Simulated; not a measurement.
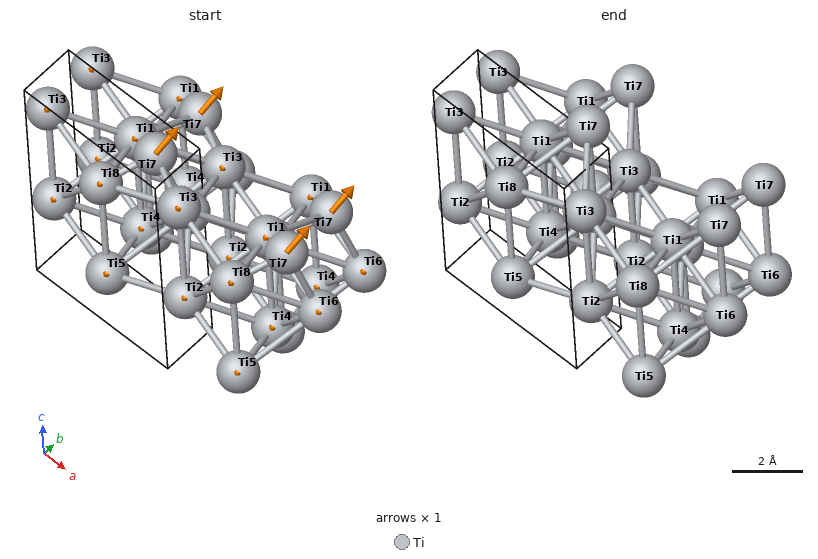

The structure of a crystal of Ti (set up in P1) before (left) and after (right) a relaxation, at one scale. The orange arrows give the displacements, at their true length.

Style: ball-and-stick. Shown: the cell of the calculation, reduced to other axes, repeated 2 × 2 × 1 with one cell outlined, slightly off an axis. Lengths and directions refer to the drawn axes.

These are results of DFT PBE, scalar-relativistic, plane waves, PAW, not measurements.

Input
```yaml
crystal:
  lattice:
    - [-1.4692290306, -2.544779329, 4.6506340145]
    - [-1.4692290306, -2.544779329, -4.6506340145]
    - [5.8769161224, 0.0, 0.0]
  atoms:
    - { symbol: Ti, position: [0.2989293497, 0.0408803582, 0.8595088715] }
    - { symbol: Ti, position: [0.2989293497, 0.0408803582, 0.3595088715] }
    - { symbol: Ti, position: [0.7989293497, 0.5408803582, 0.8595088715] }
    - { symbol: Ti, position: [0.7989293497, 0.5408803582, 0.3595088715] }
    - { symbol: Ti, position: [0.7155960164, 0.9575470249, 0.1928422049] }
    - { symbol: Ti, position: [0.7155960164, 0.9575470249, 0.6928422049] }
    - { symbol: Ti, position: [0.1574945518, 0.4638374923, -0.0165621008] }
    - { symbol: Ti, position: [0.2155960164, 0.4575470249, 0.6928422049] }
basis:
  ecutwfc: 420
kpoints:
  mp_grid: { grid: [8, 8, 8] }
hamiltonian:
  xc: pbe
scf:
  occupations: { method: gaussian, width: 0.15 }
output:
  forces: true
  stress: true
  eigenvalues: true
relax:
  adjacent_minimum: "off"
  f_tol: 0.01
  max_steps: 80
  cell: { stress_tol: 0.1 }
```

Launched with:
```bash
dft run input.yaml --threads 2 --pin off --max-ram 5120MiB --backend cpu --events-out ev --progress --plain --runs-dir out
```

Describe what moved and what it gained.

Answer. The run was cut off at its time limit before the relaxation converged, so the last structure is only a point on the way. Ti7 moves most relative to the cell: 1.04 Å along [2 3 3]. The drawn cell changes as follows: a 5.501 → 5.500 Å (0.0 %), b 5.501 → 5.502 Å (0.0 %), c 5.877 → 5.884 Å (+0.1 %); the volume changes by +0.1 %. Among the contacts that change: Ti7–Ti8 4.106 → 2.943 Å, Ti7–Ti8 (another image) 1.814 → 2.939 Å, Ti2–Ti7 3.780 → 2.886 Å, Ti1–Ti7 3.260 → 4.109 Å. New near contacts form, among them: Ti2–Ti7 (3.78 → 2.89 Å), Ti5–Ti7 (3.58 → 2.94 Å), Ti6–Ti7 (3.76 → 2.95 Å), Ti7–Ti8 (4.11 → 2.94 Å). Within 0.06 Å the space group is P1 at the start and P6_3/mmc at the end; at a tighter tolerance it can be lower. After 7 geometry steps the energy has fallen by 4.178 eV per cell of the calculation. Largest force component: 7.8 eV/Å at the start, 0.054 eV/Å at the end. The pressure goes from 6.67 to −0.08 GPa.

Cost: the PBE cell relaxation behind this (8 atoms in its input) was stopped at its time limit after 22 min of wall time on 2 threads of Arm Neoverse V1, with a peak memory of 1.5 GiB. The host was shared, and the program was a development build.
